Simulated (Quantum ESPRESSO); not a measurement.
**Re: 7 runs along one coordinate**

System: Re (2 atoms in the cell).
Method: Kohn-Sham DFT of a periodic cell, PBEsol, GBRV 1.5 PBEsol, no spin polarisation (Quantum ESPRESSO 7.5).

The 7 runs differ only in the geometry, by an even scaling of the cell at fixed fractional positions. The structure derives from an entry of the Crystallography Open Database.

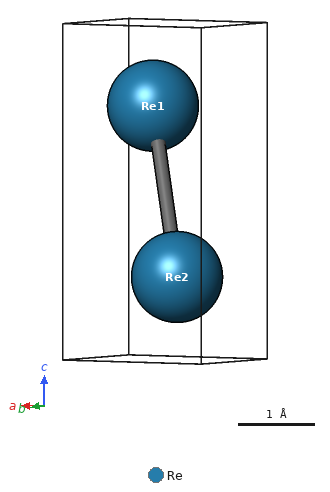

Figure 1. The structure of run 4 (ball-and-stick view of the cell of the calculation, seen at an oblique angle; atoms are numbered from 1 in the order of the input).

## Input of run 4
```
&CONTROL
  calculation = 'scf'
  prefix = 'pwscf'
  outdir = './tmp'
  pseudo_dir = './pseudo'
  tprnfor = .true.
  tstress = .true.
  disk_io = 'low'
/
&SYSTEM
  ibrav = 0
  celldm(1) = 8
  nat = 2
  ntyp = 1
  ecutwfc = 45
  ecutrho = 360
  nbnd = 22
  occupations = 'smearing'
  smearing = 'fd'
  degauss = 0.00367493
/
&ELECTRONS
  conv_thr = 4d-10
  electron_maxstep = 120
  mixing_beta = 0.5
/
ATOMIC_SPECIES
Re   186.2070 re_pbesol_v1.2.uspp.F.UPF
CELL_PARAMETERS alat
  0.6521444856084   0.0000000000000   0.0000000000000
 -0.3260722428042   0.5647736914823   0.0000000000000
  0.0000000000000   0.0000000000000   1.0530971261008
ATOMIC_POSITIONS crystal
Re     0.6666666667    0.3333333333    0.7500000000
Re     0.3333333333    0.6666666667    0.2500000000
K_POINTS automatic
11 11 6 0 0 0
```

## File pp_density.in of run 4
```
&INPUTPP
  prefix = 'pwscf'
  outdir = './tmp'
  filplot = 'density.dat'
  plot_num = 0
/
&PLOT
  nfile = 1
  filepp(1) = 'density.dat'
  iflag = 3
  output_format = 6
  fileout = 'density.cube'
/
```

## File pp_potential.in of run 4
```
&INPUTPP
  prefix = 'pwscf'
  outdir = './tmp'
  filplot = 'potential.dat'
  plot_num = 11
/
&PLOT
  nfile = 1
  filepp(1) = 'potential.dat'
  iflag = 3
  output_format = 6
  fileout = 'potential.cube'
/
```

Command:
```bash
OMP_NUM_THREADS=1 mpirun -n 2 pw.x -nk 2 -in pw.in > pw.out
OMP_NUM_THREADS=1 mpirun -n 1 pp.x -in pp_density.in > pp_density.out
OMP_NUM_THREADS=1 mpirun -n 1 pp.x -in pp_potential.in > pp_potential.out
```

Lattice vectors (Å) and fractional positions of run 4:
```
   2.760800    0.000000    0.000000
  -1.380400    2.390923    0.000000
   0.000000    0.000000    4.458200
Re  0.666667  0.333333  0.750000
Re  0.333333  0.666667  0.250000
```

Run 2 has the same physical settings and fractional positions; its lattice vectors (Å) are:
```
   2.723487    0.000000    0.000000
  -1.361744    2.358609    0.000000
   0.000000    0.000000    4.397947
```

## Results, with one run withheld

| run | volume per atom (Å³) | free energy per atom, from the lowest run given (meV) | pressure (GPa) |
| --- | --- | --- | --- |
| 1 | 13.831 | 46.81 | 22.13 |
| 2 | 14.125 | ? | ? |
| 3 | 14.420 | 0.00 | 3.60 |
| 4 | 14.714 | 0.37 | −4.26 |
| 5 | 15.008 | 14.44 | −11.31 |
| 6 | 15.303 | 40.78 | −17.62 |
| 7 | 15.597 | 78.11 | −23.28 |

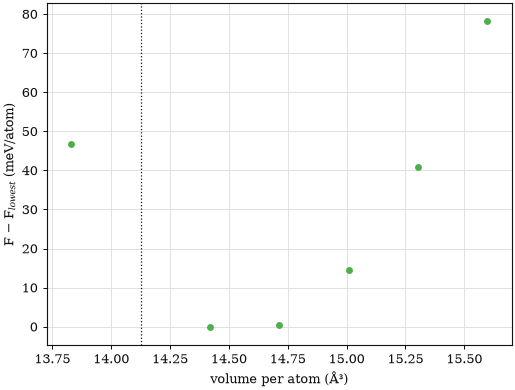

Figure 2. Free energy per atom of the runs given; the dotted line marks run 2.

Estimate the energy of run 2 from the others.

A cubic polynomial in V^(−2/3) (the Birch–Murnaghan form), fitted to the 6 runs given, misses them by at most 0.03 meV per atom. With x = V^(−2/3) − 0.16594 Å⁻², it reads F = 2.8936 − 5045.3 x + 1.4079e+06 x² + 1.671e+06 x³ (meV per atom). At run 2 it gives 14.92 meV per atom, and the run itself gives 14.89. The slope of the fit gives a pressure −dF/dV of 12.58 GPa there, and the run prints 12.37 GPa. The two needn't agree exactly: the fit is approximate, and the printed stress carries an error of its own. The fit has its minimum at 14.558 Å³ per atom, where V d²F/dV² gives 390 GPa. Cell shape and fractional positions are held, so this is the stiffness under even scaling; the relaxed bulk modulus wasn't computed.

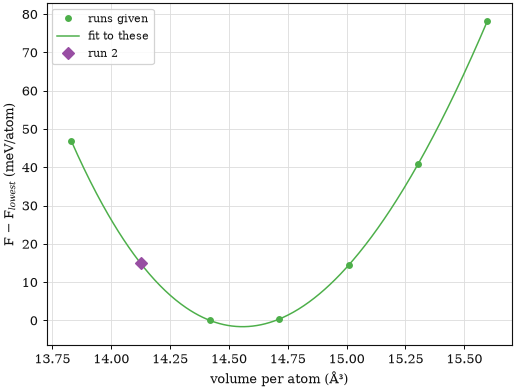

Figure 3. The fit and the withheld run.

## Some lines of the output (run 2)
```
[...]
     unit-cell volume          =     190.6461 (a.u.)^3
     number of k points=    64  Fermi-Dirac smearing, width (Ry)=  0.0037
     total energy              =    -380.70295238 Ry
     total energy              =    -380.74911233 Ry
     total energy              =    -380.75182114 Ry
     total energy              =    -380.75186739 Ry
     total energy              =    -380.75187703 Ry
     total energy              =    -380.75187747 Ry
     the Fermi energy is    25.3837 ev
!    total energy              =    -380.75187749 Ry
     The total energy is F=E-TS. E is the sum of the following terms:
     Computing stress (Cartesian axis) and pressure
          total   stress  (Ry/bohr**3)                   (kbar)     P=      123.66
```

Notes on the run: negative rho. Spin–orbit coupling is left out, which matters for Re.

Cost: 7 timed runs behind this (PBEsol single point; inputs of 2 atoms) needed 14 to 17 s of wall time each (median 15 s), on 2 MPI ranks of Arm Neoverse V1. The hosts were shared with other jobs.
